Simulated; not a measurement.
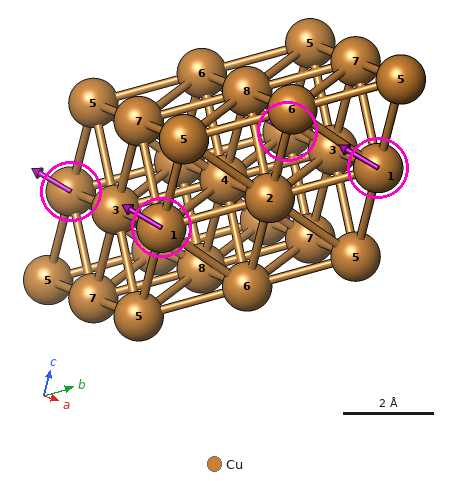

Energy scan for crystalline Cu (Fm-3m), in which Cu1 (one in each cell of 8 atoms) is moved towards the nearest copy of atom 8 (Cu) at 3.615 Å, all else fixed. The picture shows the reference cell. The purple arrows give the direction of positive displacement. The ringed atoms are those of the scanned coordinate. A ball-and-stick model of the cell of the calculation, seen slightly off an axis.

These are results of an electronic-structure code, DFT PBEsol, scalar-relativistic, plane waves, PAW, not measurements. Set-up: plane-wave cutoff 420 eV; k-point mesh 12 × 12 × 12; occupations gaussian; smearing width 0.15 eV; no spin polarisation. Energies (free energies at the smearing named) are counted from the cell as listed in its source, which wasn't relaxed.

Input
```yaml
crystal:
  lattice:
    - [3.615, 0.0, 3.615]
    - [0.0, -3.615, 3.615]
    - [3.615, -3.615, 0.0]
  atoms:
    - { symbol: Cu, position: [0.0, 0.0, 0.5] }
    - { symbol: Cu, position: [0.0, 0.5, 0.5] }
    - { symbol: Cu, position: [0.5, 0.0, 0.5] }
    - { symbol: Cu, position: [0.5, 0.5, 0.5] }
    - { symbol: Cu, position: [0.0, 0.0, 0.0] }
    - { symbol: Cu, position: [0.0, 0.5, 0.0] }
    - { symbol: Cu, position: [0.5, 0.0, 0.0] }
    - { symbol: Cu, position: [0.5, 0.5, 0.0] }
basis:
  ecutwfc: 420
kpoints:
  mp_grid: { grid: [12, 12, 12] }
hamiltonian:
  xc: pbesol
scf:
  occupations: { method: gaussian, width: 0.15 }
output:
  forces: true
  stress: true
  eigenvalues: true
  write_density: true
  write_potential: true
  elf: true
  volumetric_format: npy
```

Command:
```bash
dft run input.yaml --threads 2 --pin off --max-ram 5120MiB --backend cpu --events-out ev --progress --plain --runs-dir out
```

**Give the energy at each point (the displacement: −0.60, −0.48, −0.36, −0.24, −0.12, 0.00, 0.12, 0.18, 0.24, 0.30, 0.36, 0.42, 0.48, 0.54, 0.60 Å).**

```
displacement (Å)  E − E(ref) (meV/cell)
           −0.60                   1314
           −0.48                    807
           −0.36                    437
           −0.24                    189
           −0.12                     46
            0.00                      0
            0.12                     46
            0.18                    105
            0.24                    189
            0.30                    299
            0.36                    437
            0.42                    606
            0.48                    807
            0.54                   1042
            0.60                   1314
```

Points that are alike by symmetry were computed once.

The lowest computed point lies at the displacement 0.00 Å (0 meV/cell). At the ends of the scan the energy is 1314 meV/cell (−0.60 Å) and 1314 meV/cell (0.60 Å). A fit over the points gives a curvature at zero of about 6.5 eV/Å². The well is symmetric. At the highest point the shortest interatomic distance is 2.17 Å, against 2.56 Å in the reference. The distortion takes the space group from Fm-3m to I4mm.

The computed profile (hollow markers are points alike by symmetry):

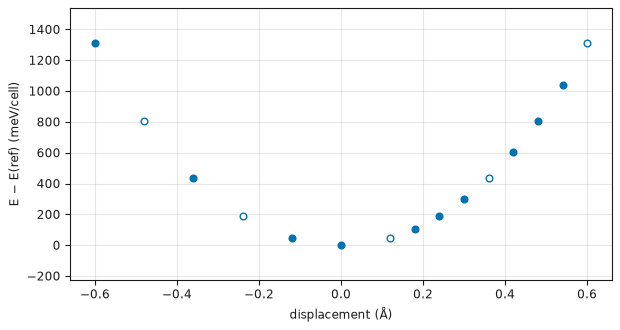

Time and hardware: 10 of the runs behind this (PBEsol single point; inputs of 8 atoms) took 25 to 81 s of wall time each (median 77 s), on 2 threads of Arm Neoverse V2. The hosts were shared with other jobs. The program was a development build.
